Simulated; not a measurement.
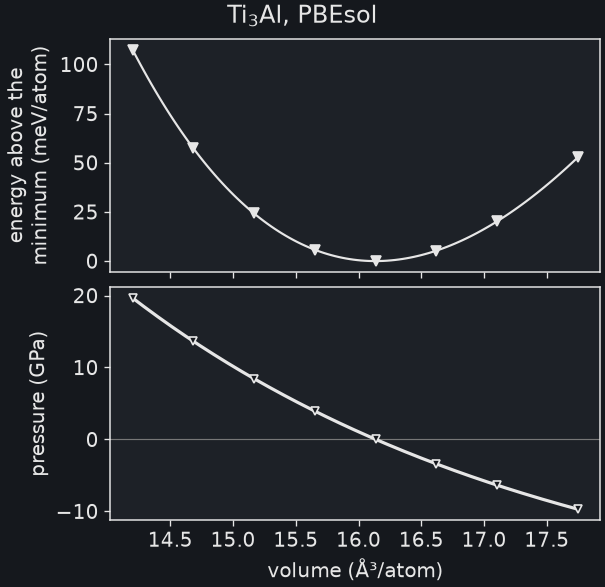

Computed with an electronic-structure code: third-order Birch-Murnaghan fit to density functional energies at scaled volumes of the given relaxed cell, shape and atoms relaxed at each volume (as far as symmetry leaves them free); energies count from the fitted minimum; plane waves with PAW datasets, Γ-centred k mesh. Level: PBEsol, no spin polarisation.

- wave cutoff: 420 eV
- k mesh: 6×6×8
- occupations: Gaussian
- smearing width: 0.1 eV

Cell as given: a = 5.688 Å, b = 5.688 Å, c = 4.608 Å, α = 90.00°, β = 90.00°, γ = 120.00°; 8 atoms.

**Figure.** Energy above the minimum and pressure against volume for Ti₃Al, space group P6_3/mmc (No. 194).

A third-order Birch–Murnaghan fit gives V0 = 16.13 Å³/atom, B0 = 122 GPa and B′ = 3.7. The energy above the minimum is 107.4 meV/atom at volume 14.200 Å³/atom and 52.9 meV/atom at 17.750 Å³/atom; the lowest computed point is at volume 16.137 Å³/atom (0.0 meV/atom). The pressure falls from 19.65 GPa at volume 14.200 Å³/atom to −9.72 GPa at 17.750 Å³/atom, and changes sign near 16.14 Å³/atom. The solid is metallic at every point.

Timing: 8 of the runs behind this (inputs of 8 atoms) needed 7.6 to 40 s of wall time each (median 11 s), on 2 threads of Intel Xeon 6975P-C (Granite Rapids) or Intel Xeon Platinum 8259CL (Skylake/Cascade Lake). The hosts were shared, so the times are rough. The program was a development build.
